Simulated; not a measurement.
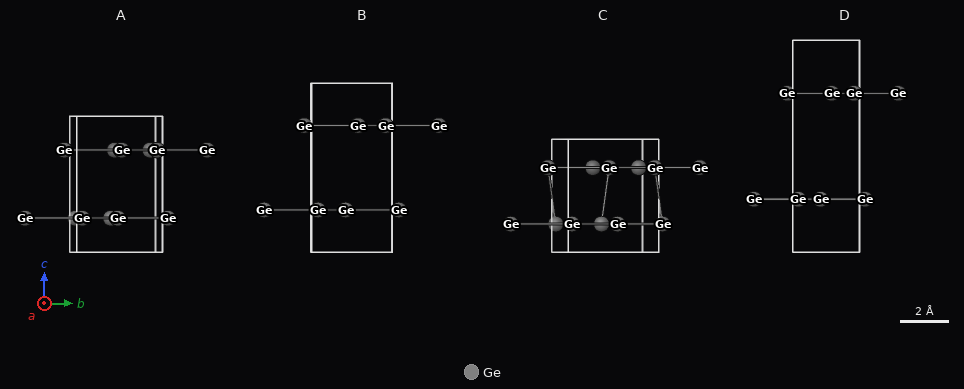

4 geometries from one relaxation of solid Ge (a generated structure, set up in Fmmm) (coarse preliminary run), in shuffled order. A ball-and-stick model of the cell of the calculation, seen along the a axis.

Case: C → Ge on all its sites, cell and atoms relaxed.

Method: DFT LDA, scalar-relativistic, plane waves, PAW. (plane-wave cutoff 420 eV; k-point mesh 8 × 8 × 2; occupations gaussian; smearing width 0.1 eV; no spin polarisation; cell and atoms relaxed; force threshold 0.05 eV/Å; at most 60 steps)

Order the frames from highest to lowest energy.

Answer. D, B, A, C. They are steps 0, 7, 17, 28, at +3581 meV per atom, +642 meV per atom, +391 meV per atom relative to the last. The largest moves relative to the cell, 0.20 Å, are those of Ge atoms. Cell: a = b 3.265 → 4.101 Å (+25.6 %), c 8.995 → 4.788 Å (−46.8 %), γ 120.0° → 100.6°. Volume −4.7 %. Near-neighbour distances that change, for instance: Ge–Ge 4.595 → 2.483 Å, Ge–Ge 1.885 → 2.700 Å, Ge–Ge 1.885 → 2.499 Å. New bonds form: Ge–Ge (4.60 → 2.48 Å). Among the angles between lasting bonds that change: Ge–Ge–Ge 120.0° → 151.8°, Ge–Ge–Ge 120.0° → 104.1°. The space group stays Fmmm (No. 69). Over 24 accepted moves (28 points after the start) the energy falls by 3581 meV per atom. The largest force component goes from 0.039 to 0.017 eV/Å. Pressure: 92.58 GPa at the start and 0.10 GPa at the end. The line search rejected the trial step at point 12 of the run, counted from 0. The SCF was repeated 3 times at an unchanged geometry on a basis and grid sized afresh for the cell, which shifted the energy by 94.6 meV per atom at most.

The LDA cell relaxation behind this (4 atoms in its input) took 5.5 min (wall time) on one thread of Intel Xeon at 2.5 GHz (Skylake/Cascade Lake), with a peak memory of 0.42 GiB. Command: `dft run input.yaml --threads 1 --pin off --max-ram 2560MiB --backend cpu --events-out ev --progress --plain --runs-dir out`. The host was shared, and the program was a development build.
